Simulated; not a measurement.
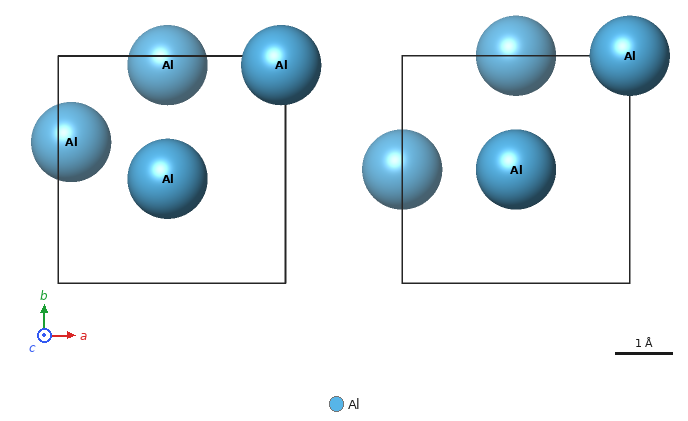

Two geometries of a crystal of Al (set up in P1), drawn at one scale. One is the start of a relaxation, the other its converged end. The picture is a spheres-only view of the cell of the calculation, seen along the c axis.

Level of theory: DFT PBE, scalar-relativistic, plane waves, PAW. (plane-wave cutoff 420 eV; k-point mesh 8 × 8 × 8; occupations gaussian; smearing width 0.15 eV; no spin polarisation; cell and atoms relaxed; force threshold 0.01 eV/Å; at most 80 steps)

**Which of the two is the end point?**

The right one is the relaxed one. An Al atom moves most relative to the cell: 0.56 Å roughly along [−1 −3 −1]. Cell: a 4.041 → 4.045 Å (+0.1 %), b 4.041 → 4.044 Å (+0.1 %), c 4.041 → 4.046 Å (+0.1 %). Volume +0.3 %. Near-neighbour distances that change, for instance: Al–Al 3.550 → 2.860 Å, Al–Al 2.202 → 2.860 Å, Al–Al 3.492 → 2.860 Å, Al–Al 2.294 → 2.860 Å. The space group (tolerance 0.01 Å) goes from P1 (No. 1) to Fm-3m (No. 225). The energy falls by 421 meV per atom in 6 accepted moves (7 points after the start). The largest force component goes from 4.5 to 0.00018 eV/Å. The pressure goes from 11.76 to 0.01 GPa. At 1 point the geometry stayed and the basis and grid were re-selected for the new cell (energy shift of less than 0.05 meV per atom at most each time). The run took 2.8 min on 1 thread of Arm Neoverse V1, on a shared host, peak memory 0.52 GiB.
